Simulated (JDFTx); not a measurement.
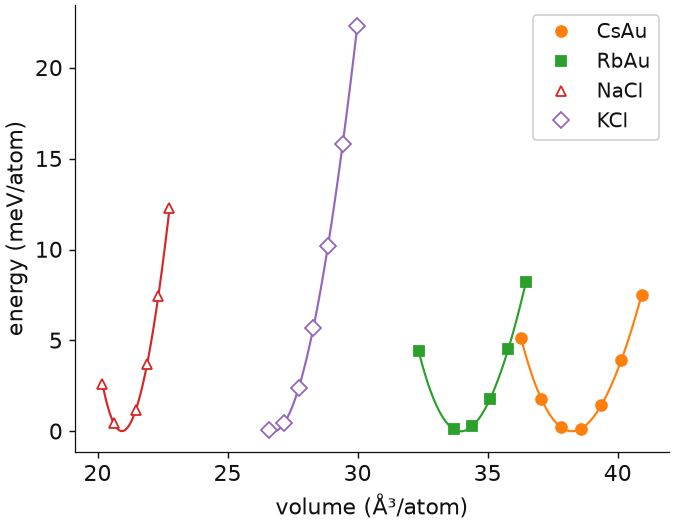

Computed with JDFTx 1.7.0 (patched build): plane-wave DFT, no spin polarisation; energies at scaled volumes of the given cell, shape and fractions fixed, counted from the fit's minimum, third-order Birch-Murnaghan fit. Level: r2SCAN.

occupations Fermi–Dirac; smearing width 0.05 eV; potentials SG15 PBE 1.2; wave cutoff 1088 eV; density cutoff 8708 eV.

Energy against volume, with one curve for each compound, for CsAu, KCl, NaCl and RbAu (all in space group Pm-3m (No. 221)).

Settings that differ: CsAu: k mesh 3×3×3; RbAu: k mesh 5×5×5; NaCl: k mesh 6×6×6; KCl: k mesh 7×7×7.

The fitted equilibrium volumes, smallest first, are NaCl 20.940, KCl 26.752, RbAu 33.972, CsAu 38.243 Å³/atom. The fitted bulk moduli, smallest first, are CsAu 14.7, RbAu 16.5, KCl 22.9, NaCl 28.9 GPa.

Keep in mind: coarse k mesh (CsAu); coarse mesh (RbAu); metagga forces on grid; spin-orbit coupling left out, heavy elements (CsAu, RbAu).
